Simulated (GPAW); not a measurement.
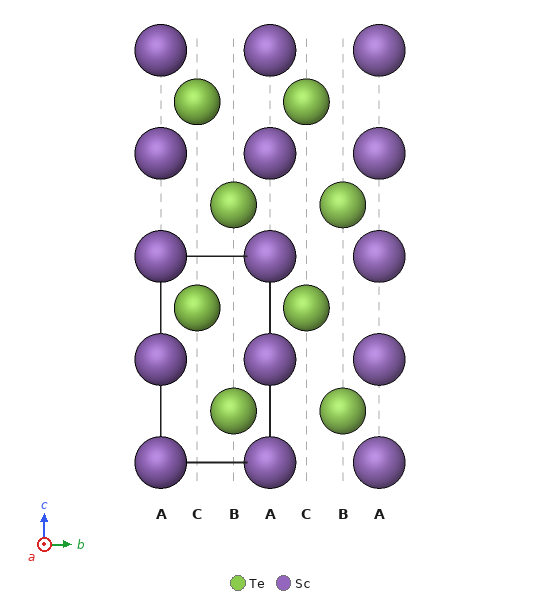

The picture looks along a close-packed row of the hexagonal mesh; c points upwards. The dashed lines mark the three columns A (0, 0), B (1/3, 2/3) and C (2/3, 1/3). The sequence starts with the first layer at or above the cell's origin.

ScTe: an entry of the Crystallography Open Database, as set up for an electronic-structure calculation.

Give the sequence of layers in one repeat, with element and column.

Sc(A) – Te(B) – Sc(A) – Te(C) (four layers in 6.74 Å).

How are the Te layers alone stacked?

Te layers alone: BC, the hexagonal close-packed type.

Which positions between or in the Te layers do the other atoms fill?

Sc: two octahedral sites (per hexagonal cell).

Heights of the layers:

| layer | atoms (column) | height (Å) | to next (Å) |
| --- | --- | --- | --- |
| 1 | Sc(A) | 0.00 | 1.68 |
| 2 | Te(B) | 1.68 | 1.68 |
| 3 | Sc(A) | 3.37 | 1.68 |
| 4 | Te(C) | 5.05 | 1.68 |

Cost: the PBE single point behind this (4 atoms in its input) needed 66 s of wall time on one thread of Arm Neoverse V2. The host was shared with other jobs, which can slow a run.
